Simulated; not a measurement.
Input

```
crystal:
  lattice:
    - [-1.9830467378, 1.9830467378, 1.6327420349]
    - [1.9830467378, -1.9830467378, 1.6327420349]
    - [1.9830467378, 1.9830467378, -1.6327420349]
  atoms:
    - { symbol: Pa, position: [0.0, 0.0, 0.0] }
kpoints:
  mp_grid: { grid: [13, 13, 13] }
scf:
  occupations: { method: fermi_dirac, width: 0.05 }
hamiltonian:
  xc: pbe
  pseudopotentials: { kind: paw }
output:
  forces: true
  stress: true
  eigenvalues: true
  efg: { contact_densities: true }
  write_density: true
  write_potential: true
  elf: true
  volumetric_format: npy
```

Run with:

```sh
dft run input.yaml --threads 1 --pin off --max-ram 2048MiB --backend cpu --events-out ev --progress --plain --runs-dir out
```

Below, planes, directions and counts refer to the conventional cell (a = 3.97 Å, b = 3.97 Å, c = 3.27 Å, α = 90.00°, β = 90.00°, γ = 90.00°).

Space group I4/mmm; computed pressure about −3 GPa in this cell; computed without spin polarisation.

Theory: DFT, PBE, PAW with the program's default frozen-core files, scalar-relativistic.

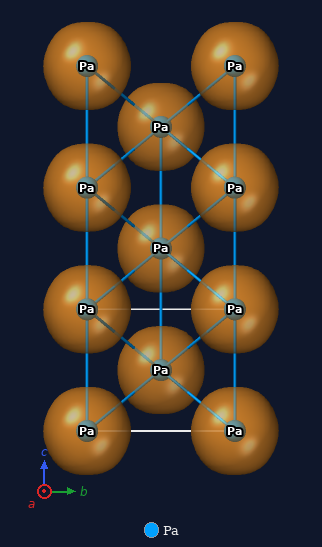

Pa. Isosurface of the valence charge density (pseudo) at 0.5 e/Å³ (orange), seen along the a axis. Sticks mark near contacts.

The density is the valence pseudo-density of a PAW calculation; it isn't the true density close to the nuclei.

Question: Which contacts does the surface bridge?

Answer: At this value the density breaks into separate islands; it holds about 65 % of the electrons treated as valence (semicore included). It bridges none of the near contacts. It is pinched off along the shortest Pa–Pa (3.25 Å) contacts. On the grid the lowest density along these lines, outside the cores, is 0.23 e/Å³ (Pa–Pa, 3.25 Å).

Question: Metal or insulator at this level of theory?

Answer: It has no gap at the Fermi level at this level of theory.

The run behind this took 7.8 s on one thread of Intel Xeon Platinum 8488C (Sapphire Rapids), with a peak memory of 0.47 GiB. The host was shared, so the time is rough. The program was a development build.
